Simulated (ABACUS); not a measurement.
**NiS: geometry relaxation (part 3 of 3)**

The same run, continued: NiS (P6₃/mmc, 4 atoms in the cell); Kohn-Sham DFT of a periodic cell, revPBE, PseudoDojo NC SR 0.4.1 PBE standard, spin-polarised (ABACUS 3.10.1); cutoff 1333.36 eV, 6×6×4 k-mesh, fermi-dirac of 0.05 eV, collinear spins. The structure derives from an entry of the Crystallography Open Database. It belongs to a series of runs on one base structure; here: dispersion = none.

Geometry of the input (Å; fractional positions):
```
3.4250  0.0000  0.0000
-1.7125  2.9661  0.0000
0.0000  0.0000  5.3400
Ni 0.0000  0.0000  0.5000
Ni 0.0000  0.0000  0.0000
S  0.6667  0.3333  0.7500
S  0.3333  0.6667  0.2500
```

**The program's output, continued**
```
 3/6 kpoint (Cartesian) = -0.095916 0.055377 0.0000 (6044 pws)
       1       -90.2627      0.0416667
       2       -90.2569      0.0416667
       3       -50.6958      0.0416667
       4       -50.6552      0.0416667
       5       -50.6535      0.0416667
       6       -50.6486      0.0416667
       7       -50.6471      0.0416667
       8       -50.6272      0.0416667
       9       -1.46161      0.0416667
      10      -0.119680      0.0416667
      11        6.59237      0.0416667
      12        6.99678      0.0416667
      13        7.83944      0.0416667
      14        8.37886      0.0416667
      15        9.19242      0.0416667
      16        9.40022      0.0416667
      17        10.0339      0.0416667
      18        11.2231      0.0416667
      19        11.4223      0.0416667
      20        11.5385      0.0416667
      21        11.5766      0.0416667
      22        11.7224      0.0416667
      23        12.3199      0.0416666
      24        12.5157      0.0416645
      25        13.7376    1.99458e-08
      26        14.4654    9.49597e-15
      27        17.7043    6.99707e-43
      28        18.4170    4.51617e-49
      29        18.6372    5.51777e-51
      30        19.7845    5.98506e-61

 4/6 kpoint (Cartesian) = 0.14387 0.24920 0.0000 (6036 pws)
       1       -90.2627      0.0208333
       2       -90.2569      0.0208333
       3       -50.6957      0.0208333
       4       -50.6559      0.0208333
       5       -50.6537      0.0208333
       6       -50.6492      0.0208333
       7       -50.6473      0.0208333
       8       -50.6271      0.0208333
       9      -0.706224      0.0208333
      10      -0.342129      0.0208333
      11        5.61163      0.0208333
      12        7.63045      0.0208333
      13        8.26773      0.0208333
      14        8.27872      0.0208333
      15        8.40232      0.0208333
      16        9.18924      0.0208333
      17        9.92598      0.0208333
      18        11.3363      0.0208333
      19        11.3813      0.0208333
      20        11.3894      0.0208333
      21        11.4344      0.0208333
      22        11.7532      0.0208333
      23        11.8885      0.0208333
      24        12.2936      0.0208333
      25        13.7341    1.06924e-08
      26        14.6059    2.85977e-16
      27        17.7059    3.38955e-43
      28        17.8254    3.10710e-44
      29        18.1469    5.00931e-47
      30        19.1392    1.20472e-55

 5/6 kpoint (Cartesian) = -0.047958 0.083066 0.0000 (6061 pws)
       1       -90.2627      0.0416667
       2       -90.2569      0.0416667
       3       -50.6959      0.0416667
       4       -50.6546      0.0416667
       5       -50.6535      0.0416667
       6       -50.6481      0.0416667
       7       -50.6471      0.0416667
       8       -50.6272      0.0416667
       9       -1.71465      0.0416667
      10      -0.106077      0.0416667
      11        6.66082      0.0416667
      12        7.55651      0.0416667
      13        7.67288      0.0416667
      14        8.17968      0.0416667
      15        9.11125      0.0416667
      16        9.42563      0.0416667
      17        10.3375      0.0416667
      18        11.1915      0.0416667
      19        11.4374      0.0416667
      20        11.5842      0.0416667
      21        11.6985      0.0416667
      22        11.7309      0.0416667
      23        12.5367      0.0416634
      24        13.3304    6.85100e-05
      25        13.4694    4.25997e-06
      26        13.5852    4.20233e-07
      27        18.3241    2.89266e-48
      28        19.0846    7.17872e-55
      29        19.4821    2.53223e-58
      30        20.4409    1.18985e-66

 6/6 kpoint (Cartesian) = 0.14387 0.19382 0.0000 (6041 pws)
       1       -90.2627      0.0833333
       2       -90.2569      0.0833333
       3       -50.6957      0.0833333
       4       -50.6555      0.0833333
       5       -50.6541      0.0833333
       6       -50.6489      0.0833333
       7       -50.6476      0.0833333
       8       -50.6271      0.0833333
       9      -0.854435      0.0833333
      10      -0.178711      0.0833333
      11        5.99178      0.0833333
      12        7.45948      0.0833333
      13        7.83099      0.0833333
      14        7.95891      0.0833333
      15        8.68825      0.0833333
      16        8.74259      0.0833333
      17        10.5078      0.0833333
      18        11.3826      0.0833333
      19        11.4435      0.0833333
      20        11.4580      0.0833333
      21        11.5367      0.0833333
      22        11.7372      0.0833333
      23        12.0392      0.0833333
      24        12.6355      0.0832867
      25        13.4097    2.80720e-05
      26        13.5570    1.47738e-06
      27        16.9190    9.26751e-36
      28        18.8489    1.60165e-52
      29        19.5881    6.08263e-59
      30        20.5850    1.33241e-67

SPIN DOWN :
[... levels at 6 further k points ...]

------------------------------------------------------------------------------------------
 TOTAL-FORCE (eV/Angstrom)
------------------------------------------------------------------------------------------
                       Ni1         0.0000000000         0.0000000000         0.0000000000
                       Ni2         0.0000000000         0.0000000000         0.0000000000
                        S1         0.0000000000         0.0000000000         0.0000000000
                        S2         0.0000000000         0.0000000000         0.0000000000
------------------------------------------------------------------------------------------

----------------------------------------------------------------
 TOTAL-STRESS (KBAR)
----------------------------------------------------------------
        -2.7537476841        -0.0000000000         0.0000000000
         0.0000000000        -2.7537476841        -0.0000000000
         0.0000000000         0.0000000000        -1.3530239830
----------------------------------------------------------------
 TOTAL-PRESSURE: -2.286840 KBAR

 --------------------------------------------
 !FINAL_ETOT_IS -9735.3400055486636120 eV
 --------------------------------------------
```

**File opt.log**
```
      Step          Energy          fmax
FIRE:    0    -9735.325647        0.164156
FIRE:    1    -9735.326323        0.156413
FIRE:    2    -9735.327590        0.141838
FIRE:    3    -9735.329293        0.130233
FIRE:    4    -9735.331246        0.135127
FIRE:    5    -9735.333262        0.136660
FIRE:    6    -9735.335180        0.129338
FIRE:    7    -9735.336889        0.119306
FIRE:    8    -9735.338423        0.098725
FIRE:    9    -9735.339567        0.063590
FIRE:   10    -9735.340006        0.023497
```

**Standard output**
```
ABACUS v3.10.1

               Atomic-orbital Based Ab-initio Computation at UStc

 dft_functional readin is: revpbe
 dft_functional in pseudopot file is: PBE
 Please make sure this is what you need
 dft_functional readin is: revpbe
 dft_functional in pseudopot file is: PBE
 Please make sure this is what you need

%%%%%%%%%%%%%%%%%%%%%%%%%%%%%%%%%%%%%%%%%%%%%%%%%%%%%%%%%%%%%%%%%%%%%%%%%%%%%%%%%%%%%%%%%%%%%%%%%%%%%%%%%
 Warning: the number of valence electrons in pseudopotential > 10 for Ni: [Ar] 3d8 4s2
 Pseudopotentials with additional electrons can yield (more) accurate outcomes, but may be less efficient.
 If you're confident that your chosen pseudopotential is appropriate, you can safely ignore this warning.
%%%%%%%%%%%%%%%%%%%%%%%%%%%%%%%%%%%%%%%%%%%%%%%%%%%%%%%%%%%%%%%%%%%%%%%%%%%%%%%%%%%%%%%%%%%%%%%%%%%%%%%%%

 UNIFORM GRID DIM        : 45 * 45 * 64
 UNIFORM GRID DIM(BIG)   : 45 * 45 * 64
 ---------------------------------------------------------
 Self-consistent calculations for electrons
 ---------------------------------------------------------
 SPIN    KPOINTS         PROCESSORS  THREADS
 2       42              4           4
 ---------------------------------------------------------
 Use plane wave basis
 ---------------------------------------------------------
 ELEMENT NATOM       XC
 Ni      2
 S       2
 ---------------------------------------------------------
 Initial plane wave basis and FFT box
 ---------------------------------------------------------
 -------------------------------------------
 SELF-CONSISTENT :
 -------------------------------------------
 START CHARGE      : atomic
 ITER      TMAG       AMAG        ETOT/eV          EDIFF/eV         DRHO
 DA1      5.60e-01   5.74e-01  -9.73217776e+03   0.00000000e+00   6.3668e-01
 DA2      2.99e-02   1.37e-01  -9.73401468e+03  -1.83691700e+00   7.7354e-01
 DA3      6.10e-02   7.39e-02  -9.73531562e+03  -1.30094743e+00   1.2931e-02
 DA4      4.90e-02   4.91e-02  -9.73533633e+03  -2.07021370e-02   2.9259e-03
 DA5      3.96e-03   1.04e-02  -9.73533943e+03  -3.10134041e-03   1.4297e-04
 DA6      7.90e-03   7.90e-03  -9.73533986e+03  -4.28789301e-04   4.6449e-05
 DA7      2.47e-03   3.09e-03  -9.73533998e+03  -1.23762946e-04   7.1499e-06
 DA8      6.68e-04   1.14e-03  -9.73534000e+03  -1.95011473e-05   1.1394e-06
 DA9      7.02e-04   7.25e-04  -9.73534000e+03  -5.72825537e-06   2.6953e-07
 DA10     1.38e-04   1.81e-04  -9.73534001e+03  -9.56572852e-07   4.5111e-08
 DA11     8.71e-06   6.77e-05  -9.73534001e+03  -1.64606168e-07   1.3333e-08
 DA12     3.35e-05   3.56e-05  -9.73534001e+03  -3.08831848e-08   3.8273e-09
----------------------------------------------------------------
 TOTAL-STRESS (KBAR)
----------------------------------------------------------------
        -2.7537476841        -0.0000000000         0.0000000000
         0.0000000000        -2.7537476841        -0.0000000000
         0.0000000000         0.0000000000        -1.3530239830
----------------------------------------------------------------
 TOTAL-PRESSURE: -2.286840 KBAR
```

**Trajectory as extended XYZ (Å, eV, eV/Å), 11 frames, from step=0 to step=10**
```
4
Lattice="3.4250 0.0000 0.0000 -1.7125 2.9661 0.0000 0.0000 0.0000 5.3400" Properties=species:S:1:pos:R:3:forces:R:3 step=0 energy=-9735.32565 pressure_GPa=0.83
Ni    0.0000    0.0000    2.6700    0.0000   0.0000   0.0000
Ni    0.0000    0.0000    0.0000    0.0000   0.0000   0.0000
S     1.7125    0.9887    4.0050    0.0000   0.0000   0.0000
S     0.0000    1.9774    1.3350    0.0000   0.0000   0.0000
4
Lattice="3.4264 0.0000 0.0000 -1.7132 2.9674 0.0000 0.0000 0.0000 5.3384" Properties=species:S:1:pos:R:3:forces:R:3 step=1 energy=-9735.32632 pressure_GPa=0.76
Ni    0.0000    0.0000    2.6692    0.0000   0.0000   0.0000
Ni    0.0000    0.0000    0.0000    0.0000   0.0000   0.0000
S     1.7132    0.9891    4.0038    0.0000   0.0000   0.0000
S     0.0000    1.9782    1.3346    0.0000   0.0000   0.0000
4
Lattice="3.4292 -0.0000 0.0000 -1.7146 2.9697 0.0000 0.0000 0.0000 5.3352" Properties=species:S:1:pos:R:3:forces:R:3 step=2 energy=-9735.32759 pressure_GPa=0.62
Ni    0.0000    0.0000    2.6676    0.0000   0.0000   0.0000
Ni    0.0000    0.0000    0.0000    0.0000   0.0000   0.0000
S     1.7146    0.9899    4.0014    0.0000   0.0000   0.0000
S     0.0000    1.9798    1.3338    0.0000   0.0000   0.0000
4
Lattice="3.4331 -0.0000 0.0000 -1.7166 2.9732 0.0000 0.0000 0.0000 5.3303" Properties=species:S:1:pos:R:3:forces:R:3 step=3 energy=-9735.32929 pressure_GPa=0.44
Ni    0.0000    0.0000    2.6652    0.0000   0.0000   0.0000
Ni    0.0000    0.0000    0.0000    0.0000   0.0000   0.0000
S     1.7166    0.9911    3.9977    0.0000   0.0000   0.0000
S     0.0000    1.9821    1.3326    0.0000   0.0000   0.0000
4
Lattice="3.4381 -0.0000 0.0000 -1.7190 2.9775 0.0000 0.0000 0.0000 5.3236" Properties=species:S:1:pos:R:3:forces:R:3 step=4 energy=-9735.33125 pressure_GPa=0.22
Ni    0.0000    0.0000    2.6618    0.0000   0.0000   0.0000
Ni    0.0000    0.0000    0.0000    0.0000   0.0000   0.0000
S     1.7190    0.9925    3.9927    0.0000   0.0000   0.0000
S     0.0000    1.9850    1.3309    0.0000   0.0000   0.0000
4
Lattice="3.4438 -0.0000 0.0000 -1.7219 2.9824 0.0000 0.0000 0.0000 5.3148" Properties=species:S:1:pos:R:3:forces:R:3 step=5 energy=-9735.33326 pressure_GPa=0.00
Ni    0.0000    0.0000    2.6574    0.0000   0.0000   0.0000
Ni    0.0000    0.0000    0.0000    0.0000   0.0000   0.0000
S     1.7219    0.9941    3.9861    0.0000   0.0000   0.0000
S     0.0000    1.9883    1.3287    0.0000   0.0000   0.0000
4
Lattice="3.4499 -0.0000 0.0000 -1.7250 2.9877 0.0000 0.0000 0.0000 5.3039" Properties=species:S:1:pos:R:3:forces:R:3 step=6 energy=-9735.33518 pressure_GPa=-0.15
Ni    0.0000    0.0000    2.6519    0.0000   0.0000   0.0000
Ni    0.0000    0.0000    0.0000    0.0000   0.0000   0.0000
S     1.7250    0.9959    3.9779    0.0000   0.0000   0.0000
S     0.0000    1.9918    1.3260    0.0000   0.0000   0.0000
4
Lattice="3.4562 -0.0000 0.0000 -1.7281 2.9932 0.0000 0.0000 0.0000 5.2908" Properties=species:S:1:pos:R:3:forces:R:3 step=7 energy=-9735.33689 pressure_GPa=-0.31
Ni    0.0000    0.0000    2.6454    0.0000   0.0000   0.0000
Ni    0.0000    0.0000    0.0000    0.0000   0.0000   0.0000
S     1.7281    0.9977    3.9681    0.0000   0.0000   0.0000
S     0.0000    1.9954    1.3227    0.0000   0.0000   0.0000
4
Lattice="3.4629 -0.0000 0.0000 -1.7314 2.9990 0.0000 0.0000 0.0000 5.2740" Properties=species:S:1:pos:R:3:forces:R:3 step=8 energy=-9735.33842 pressure_GPa=-0.40
Ni    0.0000    0.0000    2.6370    0.0000   0.0000   0.0000
Ni    0.0000    0.0000    0.0000    0.0000   0.0000   0.0000
S     1.7314    0.9997    3.9555    0.0000   0.0000   0.0000
S     0.0000    1.9993    1.3185    0.0000   0.0000   0.0000
4
Lattice="3.4695 -0.0000 0.0000 -1.7347 3.0046 0.0000 0.0000 0.0000 5.2530" Properties=species:S:1:pos:R:3:forces:R:3 step=9 energy=-9735.33957 pressure_GPa=-0.39
Ni    0.0000    0.0000    2.6265    0.0000   0.0000   0.0000
Ni    0.0000    0.0000    0.0000    0.0000   0.0000   0.0000
S     1.7347    1.0015    3.9398    0.0000   0.0000   0.0000
S     0.0000    2.0031    1.3133    0.0000   0.0000   0.0000
4
Lattice="3.4752 -0.0000 0.0000 -1.7376 3.0097 0.0000 0.0000 0.0000 5.2284" Properties=species:S:1:pos:R:3:forces:R:3 step=10 energy=-9735.34001 pressure_GPa=-0.23
Ni    0.0000    0.0000    2.6142    0.0000   0.0000   0.0000
Ni    0.0000    0.0000    0.0000    0.0000   0.0000   0.0000
S     1.7376    1.0032    3.9213    0.0000   0.0000   0.0000
S     0.0000    2.0064    1.3071    0.0000   0.0000   0.0000
```

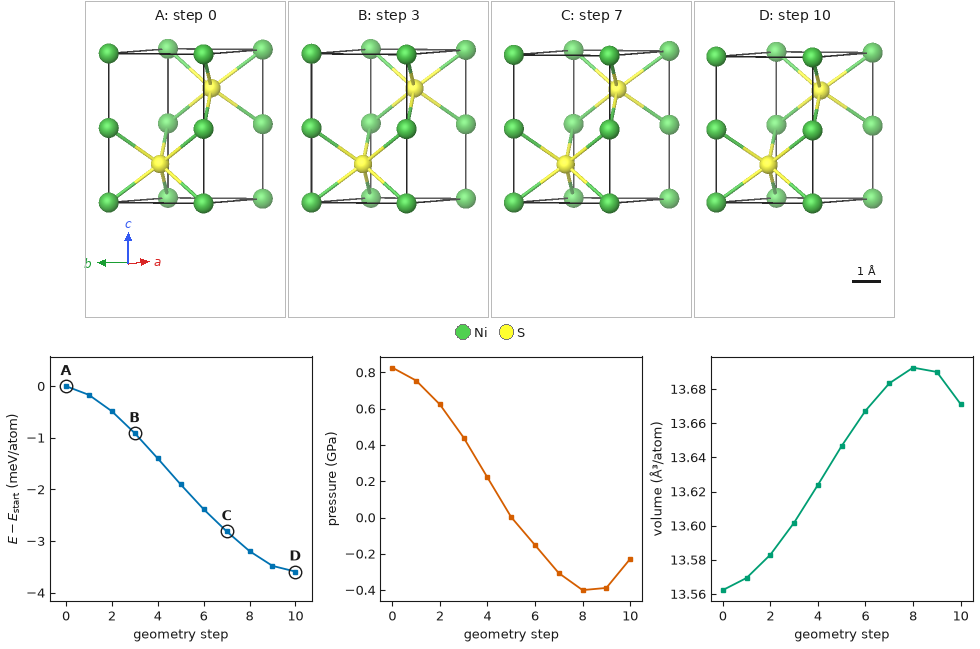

Fig. 1: Frames of the relaxation (ball-and-stick view of the cell of the calculation, seen at an oblique angle) above the curves, on which the letters mark them (steps are counted from 0).

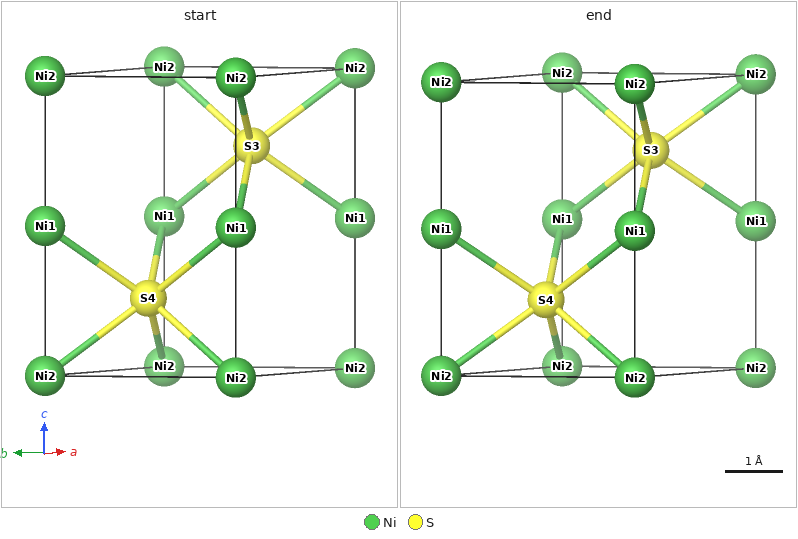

Fig. 2: Before (left) and after (right) the relaxation, at one scale (ball-and-stick view of the cell of the calculation, seen at an oblique angle). The atoms keep their places relative to the cell (all moves are under 0.005 Å). The drawn cell changes as follows: a = b 3.425 → 3.475 Å (+1.5 %), c 5.340 → 5.228 Å (−2.1 %); the volume changes by +0.8 %. Among the contacts that change: Ni1–S3 2.386 → 2.395 Å. The space group stays P6_3/mmc (No. 194). Over 10 geometry steps the energy falls by 3.6 meV per atom. All forces vanish by symmetry, so only the cell relaxes. The pressure goes from 0.83 to −0.23 GPa. (Atoms are counted from 1 in the order of the input.)

**Summary**

| quantity | value |
| --- | --- |
| outcome | converged |
| space group (tolerance 0.01 Å) | P6₃/mmc (194) |
| electrons treated | 48 |
| free energy | −9735.3400 eV |
| Fermi energy | 13.010 eV |
| gap on the k-point mesh | none (metallic) |
| net moment of the cell | 0.00 μB |
| integrated absolute moment | 0.00 μB |
| pressure | −0.23 GPa |
| final volume | 54.68 Å³ |
| largest force (length of the vector) at the end | under 0.001 eV/Å |
| final cell | a = 3.475 Å, b = 3.475 Å, c = 5.228 Å, α = 90.00°, β = 90.00°, γ = 120.00° |

Hardware: 4 MPI ranks of Intel Xeon 6975P-C (Granite Rapids). The host was shared with other jobs.
